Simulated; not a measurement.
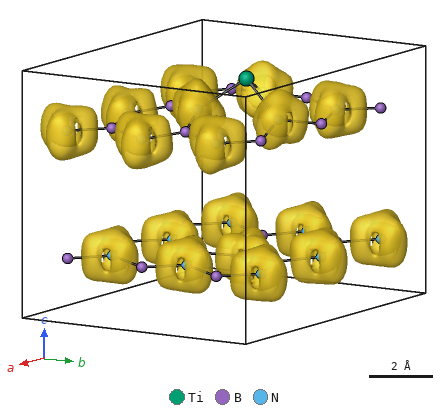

*TiB17N18 (cell charge +1, with a compensating background) (cell with a defect). Isosurface of the ELF at 0.75 (yellow), seen at an oblique angle. Core shells and regions of very low density are left out. Sticks mark near contacts.*

The program warned that a starting moment wasn't kept; spin-polarised, but the moments vanished.

All numbers below come from DFT PBE, scalar-relativistic, plane waves, PAW.

In a PAW calculation such maps are meaningful between the atoms, not at the nuclei.

Input

```
crystal:
  lattice:
    - [3.7682717313, -6.5268380953, 0.0]
    - [-7.5365434625, 0.0, 0.0]
    - [0.0, 0.0, -8.3431560662]
  atoms:
    - { symbol: Ti, position: [0.4443854689, 0.5557522429, 0.9125624092], spin: 2.0 }
    - { symbol: B, position: [0.1075160832, 0.5547006523, 0.7657713712] }
    - { symbol: B, position: [0.7814146791, 0.5546026332, 0.7667105126] }
    - { symbol: B, position: [0.4450655832, 0.2182425316, 0.7667820376] }
    - { symbol: B, position: [0.107579983, 0.2183522213, 0.7661697308] }
    - { symbol: B, position: [0.7780690741, 0.2217765775, 0.746130377] }
    - { symbol: B, position: [0.4450133421, 0.8923214195, 0.7655679121] }
    - { symbol: B, position: [0.1112562862, 0.888396429, 0.7600573984] }
    - { symbol: B, position: [0.7814612751, 0.8922648295, 0.7658934135] }
    - { symbol: B, position: [0.5573072775, 0.4437059766, 0.2200116686] }
    - { symbol: B, position: [0.2185302268, 0.4437225671, 0.2197910692] }
    - { symbol: B, position: [0.8885147532, 0.4449398899, 0.2301374963] }
    - { symbol: B, position: [0.5560821963, 0.112505762, 0.2301449305] }
    - { symbol: B, position: [0.2218641253, 0.1116080239, 0.2286370558] }
    - { symbol: B, position: [0.8885045618, 0.1125155754, 0.2299374436] }
    - { symbol: B, position: [0.557295763, 0.7824879568, 0.2197053426] }
    - { symbol: B, position: [0.2218609662, 0.7791613624, 0.2284718065] }
    - { symbol: B, position: [0.889410066, 0.7791557469, 0.2285745548] }
    - { symbol: "N", position: [0.4444057278, 0.5566008704, 0.1941839926] }
    - { symbol: "N", position: [0.1111413171, 0.5566115891, 0.2269513411] }
    - { symbol: "N", position: [0.7775636255, 0.556618421, 0.2273191504] }
    - { symbol: "N", position: [0.4444014026, 0.223455343, 0.2273907528] }
    - { symbol: "N", position: [0.111134771, 0.2234317152, 0.2269603104] }
    - { symbol: "N", position: [0.7776998122, 0.2233210888, 0.2307852645] }
    - { symbol: "N", position: [0.4444111667, 0.8898810401, 0.2269252982] }
    - { symbol: "N", position: [0.1110467518, 0.8899727877, 0.2306215035] }
    - { symbol: "N", position: [0.7775891384, 0.8898889317, 0.2268744629] }
    - { symbol: "N", position: [0.5646283373, 0.4350290009, 0.7983108942] }
    - { symbol: "N", position: [0.2049899544, 0.4353032176, 0.7961653189] }
    - { symbol: "N", position: [0.8890182718, 0.4439441068, 0.7465656119] }
    - { symbol: "N", position: [0.5558588024, 0.110770266, 0.7465480622] }
    - { symbol: "N", position: [0.222572605, 0.1108782113, 0.7650235369] }
    - { symbol: "N", position: [0.8891319421, 0.1106513464, 0.7466949644] }
    - { symbol: "N", position: [0.5643527603, 0.7946416246, 0.7956263623] }
    - { symbol: "N", position: [0.2225248694, 0.7771990673, 0.7643834799] }
    - { symbol: "N", position: [0.8887534051, 0.777101988, 0.7648758304] }
  host:
    lattice:
      - [2.5121811542, 0.0, 0.0]
      - [-1.2560905771, 2.1756126984, 0.0]
      - [0.0, 0.0, 8.3431560662]
    atoms:
      - { symbol: B, position: [0.3333333333, 0.6666666667, 0.25] }
      - { symbol: B, position: [0.6666666667, 0.3333333333, 0.75] }
      - { symbol: "N", position: [0.3333333333, 0.6666666667, 0.75] }
      - { symbol: "N", position: [0.6666666667, 0.3333333333, 0.25] }
total_charge: 1
basis:
  ecutwfc: 420
  xc_grid: 2
kpoints:
  mp_grid: { grid: [2, 2, 2], shift: [0.0, 0.0, 0.0] }
hamiltonian:
  xc: pbe
scf:
  occupations: { method: gaussian, width: 0.01 }
output:
  forces: true
  stress: false
  eigenvalues: true
  populations: true
  charged_corrections:
    defect_position: [0.44444444, 0.55555556, 0.75]
    epsilon: [[5.4678, 0.0, 0.0], [0.0, 5.4678, 0.0], [0.0, 0.0, 2.1413]]
  write_density: true
  write_potential: true
  elf: true
  volumetric_format: npy
magnetization:
  spin_polarized: true
relax:
  adjacent_minimum: "off"
  f_tol: 0.025
  max_steps: 45
```

Launched as:

```sh
dft run input.yaml --threads 4 --pin off --max-ram 10240MiB --backend cpu --events-out ev --progress --plain --runs-dir out
```

**Describe the localisation domains.**

The surface consists of 18 regions on N in which the atom's valence shell and bonds are merged, counted in one cell of 36 atoms. Any copies at cell faces, edges or corners count once. Along the contacts the grid gives the following. B–N (1.43 Å): the ELF peaks at about 0.95 between the atoms (a polar covalent bond). Ti–N (1.84 Å): the ELF peaks at about 0.85 in the valence shell of N, 0.6 Å from its nucleus, and is about 0.40 at the midpoint.

**Does the calculation make it a metal, or give it a gap?**

It is gapped, with a Kohn–Sham gap of 2.7 eV at the computed k-points, an upper bound to the gap of this method.

Run time: the PBE relaxation behind this (36 atoms in its input) took 33 s of wall time on 4 threads of Arm Neoverse V2, with a peak memory of 1.7 GiB. The machine was shared with other jobs. The program was a development build.
